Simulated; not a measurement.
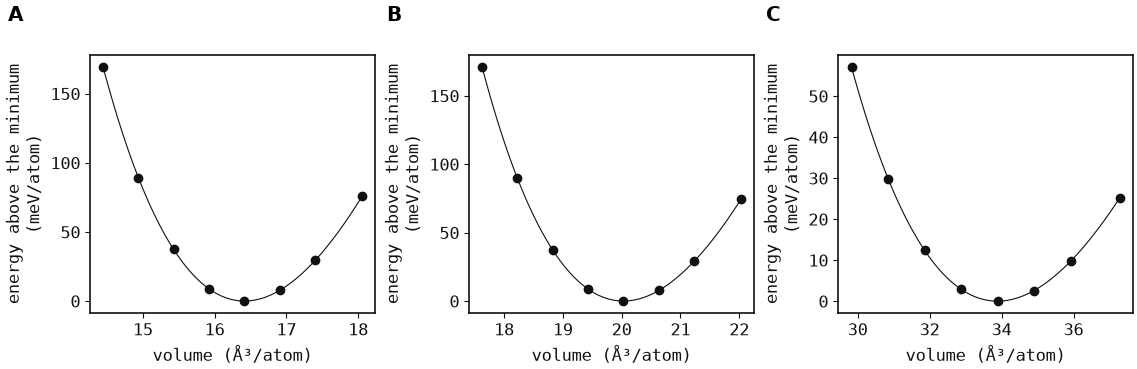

Each panel shows the energy above the minimum against volume for one of these solids: CsHgBr₃, Pm-3m (No. 221); SnPt, P6_3/mmc (No. 194); YSi₂Os₂, I4/mmm (No. 139).

Calculation: third-order Birch-Murnaghan fit to density functional energies at scaled volumes of the given relaxed cell, shape and atoms relaxed at each volume (as far as symmetry leaves them free); energies count from the fitted minimum; plane waves with PAW datasets, Γ-centred k mesh. Level: PBEsol, no spin polarisation.

Q: Match the panels to the solids.

A: A is YSi₂Os₂ (energy above the minimum from −0.1 meV/atom to 169.2 meV/atom, V0 16.42 Å³/atom, B0 179 GPa); B is SnPt (energy above the minimum from −0.1 meV/atom to 171.0 meV/atom, V0 20.03 Å³/atom, B0 146 GPa); C is CsHgBr₃ (energy above the minimum from 0.0 meV/atom to 57.1 meV/atom, V0 33.88 Å³/atom, B0 28.9 GPa).

Cost: 24 of the runs behind this (inputs of 4 to 5 atoms) took 4.7 s to 1.9 min of wall time each (median 60 s), on one thread of Arm Neoverse V1 or Arm Neoverse V2. The hosts were shared, so the times are rough. The program was a development build.
